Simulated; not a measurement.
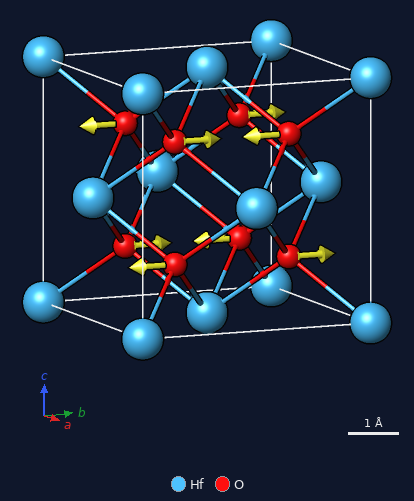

Normal modes of solid HfO2 relaxed at 1 GPa, at the zone centre. The optical levels lie at 240 (×3), 583 (×3) cm⁻¹. One mode is drawn. Displacements are drawn as yellow arrows; their common scale and sign are arbitrary. A ball-and-stick model of the conventional cell (4 times the calculation's cell), seen slightly off an axis. Lengths and directions refer to the drawn axes.

Theory: DFT PBEsol, scalar-relativistic, plane waves, PAW. (plane-wave cutoff 420 eV; k-point mesh 8 × 8 × 8; occupations fixed; target pressure 1 GPa; no spin polarisation)

Frequencies are those without the non-analytic (LO–TO) term.

### To which level does it belong?

The level at 583 cm⁻¹. This is the T₂g mode (triply degenerate; one member of the set is drawn), the highest optical level, Raman-active by symmetry. The Hf atoms stay at rest; all motion is along b; atoms of one kind move against one another, with no net shift of their sublattice.

The PBEsol phonon run behind this took 12 s on one thread of AMD EPYC 9R45 (Zen 5), with a peak memory of 0.65 GiB. The command was `dft run input.yaml --threads 1 --pin off --max-ram 3072MiB --backend cpu --events-out ev --progress --plain --runs-dir out`. The host was shared, so the time is rough. The program was a development build.
